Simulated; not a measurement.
**Geometry relaxation of ZrSiTe (part 1 of 2)**

System: ZrSiTe (6 atoms in the cell).
Method: DFT PBE+D3(BJ), scalar-relativistic, plane waves, PAW, no spin polarisation.

The structure derives from an entry of the Crystallography Open Database.

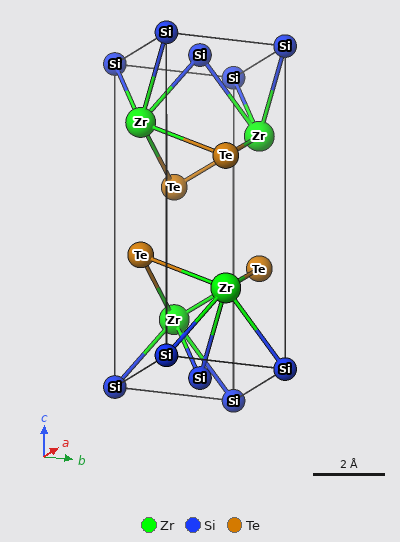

**Figure 1.** The structure as given in the input (ball-and-stick view of the cell of the calculation, seen at an oblique angle).

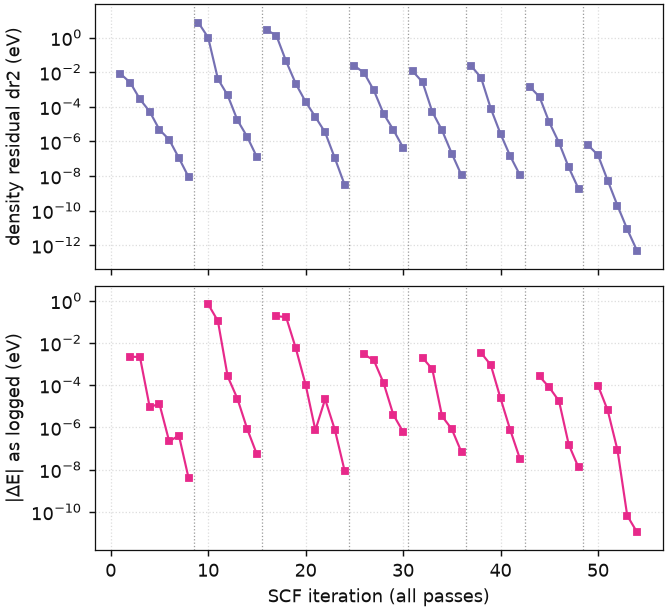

**Figure 2.** Convergence of the self-consistent field: density residual dr2 and size of the energy change against the SCF iteration. The dotted lines part the SCF passes of the relaxation: geometry steps, rejected trials and re-solves on a re-selected basis. The 8 passes take 6 to 9 iterations each, 54 in all.

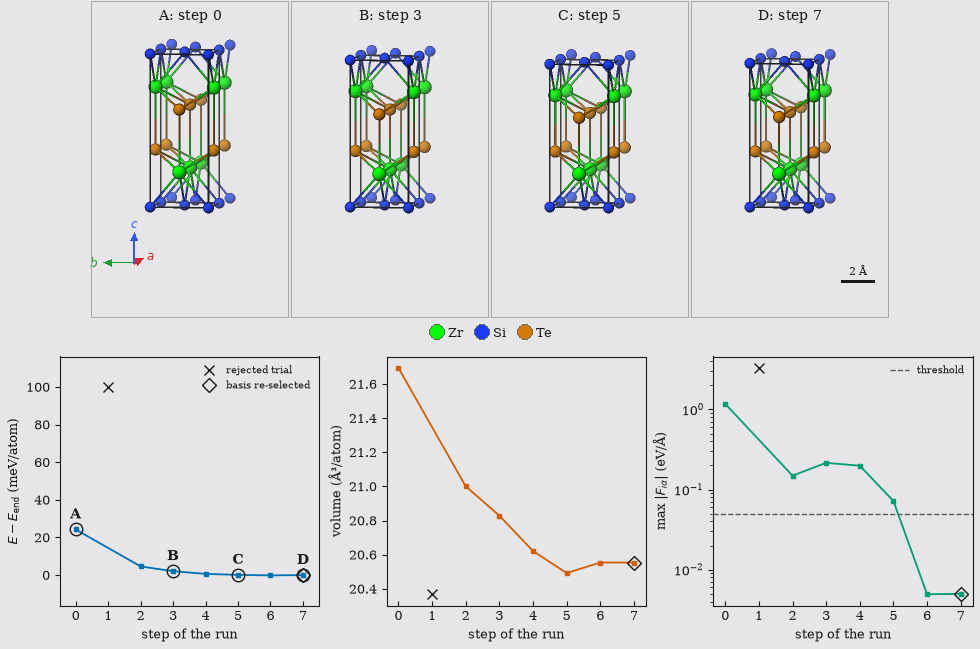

**Figure 3.** Frames of the relaxation (ball-and-stick view of the cell of the calculation, repeated 2 × 1 × 1, seen at an oblique angle) above the curves, on which the letters mark them (the first geometry is step 0 here and step 1 in the log).

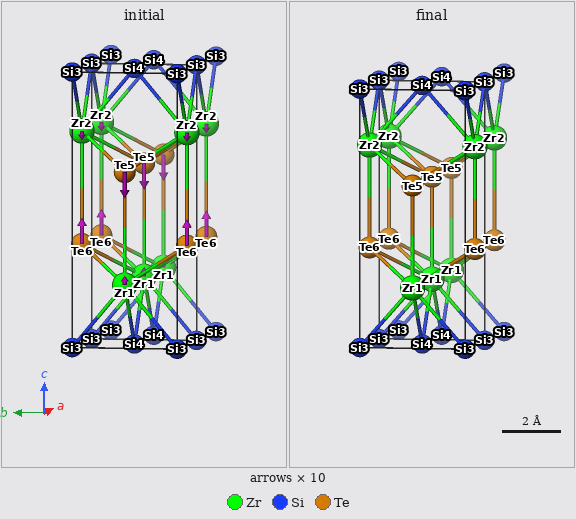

**Figure 4.** Before (left) and after (right) the relaxation, at one scale (ball-and-stick view of the cell of the calculation, repeated 2 × 1 × 1, seen at an oblique angle). The pink arrows give the displacements (without the part carried along by the change of the cell), magnified 10 times. The largest moves relative to the cell, 0.092 Å, are those of Te5 and Te6. Largest moves by element: Te 0.092 Å, Zr 0.032 Å. Si stays in place. Cell: a = b 3.690 → 3.708 Å (+0.5 %), c 9.560 → 8.970 Å (−6.2 %). Volume −5.3 %. Among the contacts that change: Zr1–Te5 3.920 → 3.553 Å, Zr1–Si3 2.870 → 2.798 Å, Zr1–Te6 2.890 → 2.894 Å. Among the angles that change: Zr1–Si3–Zr1 80.0° → 83.0°. The space group stays P4/nmm (No. 129). After 6 geometry steps the energy has fallen by 24.4 meV per atom. The largest force component goes from 1.2 to 0.005 eV/Å. Pressure: −2.75 GPa at the start and 0.02 GPa at the end. The line search rejected the trial step at point 1 (counted from 0) and went back. A last SCF at the same geometry on a re-selected plane-wave basis shifts the energy by +0.1 meV per atom. (Atoms are counted from 1 in the order of the input.)

The input and output of the run follow.

### Input
```yaml
crystal:
  lattice:
    - [3.69, 0.0, 0.0]
    - [0.0, 3.69, 0.0]
    - [0.0, 0.0, 9.56]
  atoms:
    - { symbol: Zr, position: [0.0, 0.5, 0.23] }
    - { symbol: Zr, position: [0.5, 0.0, 0.77] }
    - { symbol: Si, position: [0.0, 0.0, 0.0] }
    - { symbol: Si, position: [0.5, 0.5, 0.0] }
    - { symbol: Te, position: [0.0, 0.5, 0.64] }
    - { symbol: Te, position: [0.5, 0.0, 0.36] }
basis:
  ecutwfc: 420
kpoints:
  mp_grid: { grid: [6, 6, 2] }
hamiltonian:
  xc: pbe
  dispersion: d3bj
scf:
  occupations: { method: gaussian, width: 0.1 }
output:
  forces: true
  stress: true
  eigenvalues: true
relax:
  adjacent_minimum: "off"
  f_tol: 0.05
  max_steps: 80
  cell: { stress_tol: 0.5 }
```

Launched with:
```bash
dft run input.yaml --threads 4 --pin off --max-ram 10240MiB --backend cpu --events-out ev --progress --plain --runs-dir out
```

### Log
```
Engine: dft, aarch64-unknown-linux-gnu
Pseudopotentials: kind: paw
Pseudopotential: Zr, paw, valence charge 12, recommended cutoff 420 eV (normal), Zr.paw
Pseudopotential: Si, paw, valence charge 4, recommended cutoff 420 eV (normal), Si.paw
Pseudopotential: Te, paw, valence charge 16, recommended cutoff 420 eV (normal), Te.paw
Functional definition: PBE
  parameter kappa = 0.804
  parameter beta = 0.06672455060314922
  exchange = pbe_x(kappa = kappa, mu = beta*pi^2/3)
  correlation = pbe_c(beta = beta)
Crystal: 6 atoms, lattice volume = 130.170 Å³
Basis set: ecut = 420 eV, 2511 PW (Γ), exchange–correlation on 50×50×128 points (8 copies of the dense FFT grid, shifted against one another)
Bands: 39, of which v1, the nominal top of the filled ones, is band 32 counted from 1 (31 counted from 0)
Symmetry: 16 space group operations
Space group: P4/nmm (ITA 129), of the structure as read, at distance tolerance 5.1e-5 Å
k-points: 20 of 72
Non-local potential: Zr, projectors of the file, l = 0: 3, l = 1: 2, l = 2: 2, l = 3: 2
Non-local potential: Si, projectors of the file, l = 0: 2, l = 1: 2, l = 2: 2
Non-local potential: Te, projectors of the file, l = 0: 2, l = 1: 2, l = 2: 2, l = 3: 2
PAW form: soft (Blöchl's): semilocal exchange-correlation on the pseudo side does not see the compensation charge
PAW one-centre angular grid: Zr, 590 points (default); XC on 64 Gauss nodes
PAW one-centre angular grid: Si, 110 points (default); XC on 64 Gauss nodes
PAW one-centre angular grid: Te, 590 points (default); XC on 64 Gauss nodes
Initial density: superposition of atomic densities (neutral atoms: chi_scale 0, normalization atom), corrected by the library's trained network
Initial wavefunctions: pseudopotential atomic-orbital guess
Functional: x = pbe(κ = 0.804, μ = 0.2195149727645171), c = pbe(β = 0.06672455060314922)
SCF iter   1: F=—  HF=-23606.950317 eV  |F-HF|=—  |Δ(HF+E_count)|=         —  Δρ=3.33e-3  dr2=8.00e-3  ethr=1.77e-3  ⟨swp⟩=7.2  Hψ=3439  notcnv=0
preconditioner: auto → Kerker (q_TF=auto, 2.424 Å⁻¹)  [metal: Δε(μ)=0.006 eV  Ē_g=6.825 eV  σ=0.100 eV  W_gap=0.03  n_scr=30 (ndim 8)  ℏωp=17.2 eV  f_vac=0.000  D(μ)=2.48/eV (n_scr^D=16)]
SCF iter   2: F=—  HF=-23606.952526 eV  |F-HF|=—  |Δ(HF+E_count)|=   2.21e-3  Δρ=1.96e-3  dr2=2.50e-3  ethr=1.25e-5  ⟨swp⟩=2.0  Hψ=1576  notcnv=0
SCF iter   3: F=—  HF=-23606.954681 eV  |F-HF|=—  |Δ(HF+E_count)|=   2.16e-3  Δρ=3.73e-4  dr2=2.73e-4  ethr=3.91e-6  ⟨swp⟩=2.0  Hψ=1050  notcnv=0
SCF iter   4: F=—  HF=-23606.954690 eV  |F-HF|=—  |Δ(HF+E_count)|=   9.21e-6  Δρ=1.31e-4  dr2=5.24e-5  ethr=4.26e-7  ⟨swp⟩=2.1  Hψ=1052  notcnv=0
SCF iter   5: F=—  HF=-23606.954703 eV  |F-HF|=—  |Δ(HF+E_count)|=   1.29e-5  Δρ=3.64e-5  dr2=4.69e-6  ethr=8.18e-8  ⟨swp⟩=2.0  Hψ=1347  notcnv=0
SCF iter   6: F=—  HF=-23606.954703 eV  |F-HF|=—  |Δ(HF+E_count)|=   2.18e-7  Δρ=1.79e-5  dr2=1.25e-6  ethr=7.33e-9  ⟨swp⟩=2.0  Hψ=1344  notcnv=0
SCF iter   7: F=—  HF=-23606.954702 eV  |F-HF|=—  |Δ(HF+E_count)|=   4.07e-7  Δρ=4.90e-6  dr2=1.08e-7  ethr=1.95e-9  ⟨swp⟩=2.0  Hψ=1335  notcnv=0
SCF iter   8: F=-23606.954702 eV  HF=-23606.954702 eV  |F-HF|=5.73e-9  |Δ(HF+E_count)|=   3.81e-9  Δρ=1.35e-6  dr2=8.46e-9  ethr=1.56e-10  ⟨swp⟩=8.8  Hψ=3047  notcnv=0
SCF 1 converged in 8 iterations: F = -23606.954702 eV  dr2 = 8.46e-9
  greatest PAW one-centre occupation: 0.998 electrons in one spin orbital (limit 2), on the Te atom at site 5 (counted from 0), in its partial waves of l = 2
relax step   1: F+E_penalty+E_count = -23606.95470237 eV  Δ(F+E_penalty+E_count) = +0.000e0 eV  max|allowed force component| = 1.177e0 eV/Å  Δτ_max = 0.0000 Å  P = -2.751 GPa  Ω = 130.170 Å³  (8 SCF iters, dr2 threshold 1.00e-7 eV, accepted)
Crystal: 6 atoms, lattice volume = 122.209 Å³
Basis set: ecut = 420 eV, 2407 PW (Γ), exchange–correlation on 50×50×128 points (8 copies of the dense FFT grid, shifted against one another)
Initial density: handed on by an earlier stage of this run
Initial wavefunctions: those handed on with the density
SCF iter   1: F=—  HF=-23607.288337 eV  |F-HF|=—  |Δ(HF+E_count)|=         —  Δρ=2.30e-2  dr2=7.20e0  ethr=3.10e-3  ⟨swp⟩=7.8  Hψ=3496  notcnv=0
preconditioner: auto → Resta (q_TF=auto, 2.449 Å⁻¹)  ε∞=7.6  [insulator: Δε(μ)=0.119 eV  Ē_g=6.903 eV  σ=0.100 eV  W_gap=0.55  n_scr=30 (ndim 8)  ℏωp=17.8 eV  f_vac=0.000  D(μ)=1.67/eV (n_scr^D=4)  ε∞_Penn≈7.6]
SCF iter   2: F=—  HF=-23606.608446 eV  |F-HF|=—  |Δ(HF+E_count)|=   6.80e-1  Δρ=9.51e-3  dr2=9.96e-1  ethr=3.10e-3  ⟨swp⟩=3.0  Hψ=1145  notcnv=0  defer=35
preconditioner: auto → Kerker (q_TF=auto, 2.449 Å⁻¹)  [metal: Δε(μ)=0.056 eV  Ē_g=6.948 eV  σ=0.100 eV  W_gap=0.29  n_scr=30 (ndim 8)  ℏωp=17.8 eV  f_vac=0.000  D(μ)=3.16/eV (n_scr^D=18)]
SCF iter   3: F=—  HF=-23606.499567 eV  |F-HF|=—  |Δ(HF+E_count)|=   1.09e-1  Δρ=1.89e-3  dr2=4.05e-3  ethr=1.56e-3  ⟨swp⟩=2.5  Hψ=997  notcnv=0  defer=33
SCF iter   4: F=—  HF=-23606.499306 eV  |F-HF|=—  |Δ(HF+E_count)|=   2.61e-4  Δρ=5.33e-4  dr2=4.57e-4  ethr=6.33e-6  ⟨swp⟩=2.3  Hψ=1264  notcnv=0  defer=33
SCF iter   5: F=—  HF=-23606.499283 eV  |F-HF|=—  |Δ(HF+E_count)|=   2.29e-5  Δρ=1.05e-4  dr2=1.69e-5  ethr=7.14e-7  ⟨swp⟩=2.2  Hψ=1143  notcnv=0  defer=33
SCF iter   6: F=—  HF=-23606.499282 eV  |F-HF|=—  |Δ(HF+E_count)|=   8.57e-7  Δρ=3.33e-5  dr2=1.85e-6  ethr=2.64e-8  ⟨swp⟩=2.0  Hψ=1350  notcnv=0  defer=33
SCF iter   7: F=-23606.499282 eV  HF=-23606.499282 eV  |F-HF|=4.34e-8  |Δ(HF+E_count)|=   5.23e-8  Δρ=9.24e-6  dr2=1.23e-7  ethr=9.37e-10  ⟨swp⟩=11.1  Hψ=3708  notcnv=0
SCF 2 converged in 7 iterations: F = -23606.499282 eV  dr2 = 1.23e-7
relax step   2: F+E_penalty+E_count = -23606.49928201 eV  Δ(F+E_penalty+E_count) = +4.554e-1 eV  max|allowed force component| = 3.313e0 eV/Å  Δτ_max = 0.1936 Å  P = +6.197 GPa  Ω = 122.209 Å³  energy of the carried Pulay correction = +1.455e-3 eV  (7 SCF iters, dr2 threshold 6.00e-7 eV, rejected (line search))
Crystal: 6 atoms, lattice volume = 126.006 Å³
Basis set: ecut = 420 eV, 2471 PW (Γ), exchange–correlation on 50×50×128 points (8 copies of the dense FFT grid, shifted against one another)
SCF iter   1: F=—  HF=-23607.428726 eV  |F-HF|=—  |Δ(HF+E_count)|=         —  Δρ=1.50e-2  dr2=2.76e0  ethr=3.10e-3  ⟨swp⟩=7.3  Hψ=3450  notcnv=0
preconditioner: auto → Kerker (q_TF=auto, 2.437 Å⁻¹)  [metal: Δε(μ)=0.039 eV  Ē_g=6.970 eV  σ=0.100 eV  W_gap=0.21  n_scr=30 (ndim 8)  ℏωp=17.5 eV  f_vac=0.000  D(μ)=3.21/eV (n_scr^D=18)]
SCF iter   2: F=—  HF=-23607.243725 eV  |F-HF|=—  |Δ(HF+E_count)|=   1.85e-1  Δρ=9.14e-3  dr2=1.30e0  ethr=3.10e-3  ⟨swp⟩=1.0  Hψ=940  notcnv=0  defer=1
SCF iter   3: F=—  HF=-23607.078016 eV  |F-HF|=—  |Δ(HF+E_count)|=   1.66e-1  Δρ=2.61e-3  dr2=4.23e-2  ethr=2.04e-3  ⟨swp⟩=2.8  Hψ=1004  notcnv=0  defer=3
SCF iter   4: F=—  HF=-23607.072573 eV  |F-HF|=—  |Δ(HF+E_count)|=   5.44e-3  Δρ=9.23e-4  dr2=2.08e-3  ethr=6.61e-5  ⟨swp⟩=1.9  Hψ=995  notcnv=0  defer=31
SCF iter   5: F=—  HF=-23607.072468 eV  |F-HF|=—  |Δ(HF+E_count)|=   1.05e-4  Δρ=2.58e-4  dr2=1.93e-4  ethr=3.24e-6  ⟨swp⟩=2.0  Hψ=1022  notcnv=0  defer=31
SCF iter   6: F=—  HF=-23607.072469 eV  |F-HF|=—  |Δ(HF+E_count)|=   7.34e-7  Δρ=9.91e-5  dr2=2.58e-5  ethr=3.02e-7  ⟨swp⟩=2.0  Hψ=1002  notcnv=0  defer=31
SCF iter   7: F=—  HF=-23607.072490 eV  |F-HF|=—  |Δ(HF+E_count)|=   2.16e-5  Δρ=3.33e-5  dr2=3.30e-6  ethr=4.03e-8  ⟨swp⟩=3.0  Hψ=1341  notcnv=0  defer=31
SCF iter   8: F=—  HF=-23607.072491 eV  |F-HF|=—  |Δ(HF+E_count)|=   7.65e-7  Δρ=7.38e-6  dr2=1.06e-7  ethr=5.15e-9  ⟨swp⟩=2.0  Hψ=955  notcnv=0  defer=31
SCF iter   9: F=-23607.072491 eV  HF=-23607.072491 eV  |F-HF|=6.88e-10  |Δ(HF+E_count)|=   8.81e-9  Δρ=1.67e-6  dr2=3.10e-9  ethr=9.37e-12  ⟨swp⟩=9.8  Hψ=4144  notcnv=0
SCF 3 converged in 9 iterations: F = -23607.072491 eV  dr2 = 3.10e-9
relax step   3: F+E_penalty+E_count = -23607.07249127 eV  Δ(F+E_penalty+E_count) = -1.178e-1 eV  max|allowed force component| = 1.493e-1 eV/Å  Δτ_max = 0.0702 Å  P = -0.757 GPa  Ω = 126.006 Å³  energy of the carried Pulay correction = +7.496e-4 eV  (9 SCF iters, accepted)
Crystal: 6 atoms, lattice volume = 124.973 Å³
Basis set: ecut = 420 eV, 2439 PW (Γ), exchange–correlation on 50×50×128 points (8 copies of the dense FFT grid, shifted against one another)
iter 1 solved again at ethr=3.64e-5 eV; its pass at ethr=3.10e-3 eV (dr2=2.33e-2 eV) is discarded
SCF iter   1: F=—  HF=-23607.092159 eV  |F-HF|=—  |Δ(HF+E_count)|=         —  Δρ=2.14e-3  dr2=2.34e-2  ethr=3.64e-5  ⟨swp⟩=1.1  Hψ=4096  notcnv=0
preconditioner: auto → Kerker (q_TF=auto, 2.440 Å⁻¹)  [metal: Δε(μ)=0.075 eV  Ē_g=6.956 eV  σ=0.100 eV  W_gap=0.41  n_scr=30 (ndim 8)  ℏωp=17.6 eV  f_vac=0.000  D(μ)=1.38/eV (n_scr^D=4)]
SCF iter   2: F=—  HF=-23607.089317 eV  |F-HF|=—  |Δ(HF+E_count)|=   2.84e-3  Δρ=1.16e-3  dr2=9.05e-3  ethr=3.64e-5  ⟨swp⟩=1.1  Hψ=784  notcnv=0
SCF iter   3: F=—  HF=-23607.087820 eV  |F-HF|=—  |Δ(HF+E_count)|=   1.50e-3  Δρ=3.06e-4  dr2=8.81e-4  ethr=1.41e-5  ⟨swp⟩=1.9  Hψ=856  notcnv=0
SCF iter   4: F=—  HF=-23607.087694 eV  |F-HF|=—  |Δ(HF+E_count)|=   1.26e-4  Δρ=1.07e-4  dr2=3.92e-5  ethr=1.38e-6  ⟨swp⟩=2.0  Hψ=910  notcnv=0
SCF iter   5: F=—  HF=-23607.087698 eV  |F-HF|=—  |Δ(HF+E_count)|=   3.96e-6  Δρ=2.81e-5  dr2=4.63e-6  ethr=6.12e-8  ⟨swp⟩=2.0  Hψ=1042  notcnv=0
SCF iter   6: F=-23607.087697 eV  HF=-23607.087697 eV  |F-HF|=2.33e-7  |Δ(HF+E_count)|=   6.15e-7  Δρ=1.11e-5  dr2=4.37e-7  ethr=9.37e-10  ⟨swp⟩=7.2  Hψ=3408  notcnv=0
SCF 4 converged in 6 iterations: F = -23607.087697 eV  dr2 = 4.37e-7
relax step   4: F+E_penalty+E_count = -23607.08769707 eV  Δ(F+E_penalty+E_count) = -1.521e-2 eV  max|allowed force component| = 2.157e-1 eV/Å  Δτ_max = 0.0171 Å  P = +0.059 GPa  Ω = 124.973 Å³  energy of the carried Pulay correction = +9.393e-4 eV  (6 SCF iters, dr2 threshold 6.00e-7 eV, accepted)
Crystal: 6 atoms, lattice volume = 123.731 Å³
Basis set: ecut = 420 eV, 2431 PW (Γ), exchange–correlation on 50×50×128 points (8 copies of the dense FFT grid, shifted against one another)
iter 1 solved again at ethr=1.67e-5 eV; its pass at ethr=3.10e-3 eV (dr2=1.07e-2 eV) is discarded
SCF iter   1: F=—  HF=-23607.098878 eV  |F-HF|=—  |Δ(HF+E_count)|=         —  Δρ=2.33e-3  dr2=1.11e-2  ethr=1.67e-5  ⟨swp⟩=1.2  Hψ=3644  notcnv=0
preconditioner: auto → Resta (q_TF=auto, 2.444 Å⁻¹)  ε∞=7.4  [insulator: Δε(μ)=0.201 eV  Ē_g=7.001 eV  σ=0.100 eV  W_gap=0.85  n_scr=30 (ndim 8)  ℏωp=17.7 eV  f_vac=0.000  D(μ)=0.50/eV (n_scr^D=2)  ε∞_Penn≈7.4]
SCF iter   2: F=—  HF=-23607.096895 eV  |F-HF|=—  |Δ(HF+E_count)|=   1.98e-3  Δρ=1.20e-3  dr2=2.62e-3  ethr=1.67e-5  ⟨swp⟩=1.6  Hψ=801  notcnv=0
SCF iter   3: F=—  HF=-23607.096329 eV  |F-HF|=—  |Δ(HF+E_count)|=   5.66e-4  Δρ=1.84e-4  dr2=5.03e-5  ethr=4.09e-6  ⟨swp⟩=2.0  Hψ=978  notcnv=0
SCF iter   4: F=—  HF=-23607.096325 eV  |F-HF|=—  |Δ(HF+E_count)|=   3.38e-6  Δρ=5.43e-5  dr2=4.29e-6  ethr=7.86e-8  ⟨swp⟩=2.0  Hψ=1027  notcnv=0
iter 5 did not close the SCF: its close was put off for the readings that it lacked (scf_convergence_deferred on its scf_iter line)
SCF iter   5: F=-23607.096326 eV  HF=-23607.096326 eV  |F-HF|=5.12e-9  |Δ(HF+E_count)|=   8.17e-7  Δρ=1.08e-5  dr2=1.95e-7  ethr=6.71e-9  ⟨swp⟩=2.4  Hψ=1259  notcnv=0
SCF iter   6: F=-23607.096326 eV  HF=-23607.096326 eV  |F-HF|=1.76e-9  |Δ(HF+E_count)|=   6.53e-8  Δρ=2.68e-6  dr2=1.07e-8  ethr=3.05e-10  ⟨swp⟩=3.5  Hψ=2974  notcnv=0
SCF 5 converged in 6 iterations: F = -23607.096326 eV  dr2 = 1.07e-8
relax step   5: F+E_penalty+E_count = -23607.09632606 eV  Δ(F+E_penalty+E_count) = -8.629e-3 eV  max|allowed force component| = 1.986e-1 eV/Å  Δτ_max = 0.0262 Å  P = +0.352 GPa  Ω = 123.731 Å³  energy of the carried Pulay correction = +1.170e-3 eV  (6 SCF iters, dr2 threshold 6.00e-7 eV, accepted)
Crystal: 6 atoms, lattice volume = 122.955 Å³
Basis set: ecut = 420 eV, 2405 PW (Γ), exchange–correlation on 50×50×128 points (8 copies of the dense FFT grid, shifted against one another)
iter 1 solved again at ethr=3.49e-5 eV; its pass at ethr=3.10e-3 eV (dr2=2.24e-2 eV) is discarded
```

A run of the PBE+D3(BJ) cell relaxation behind this (6 atoms in its input) needed 22 s on 4 threads of Intel Xeon at 2.7 GHz, with a peak memory of 0.58 GiB. The host was shared, so the time is rough. The program was a development build.
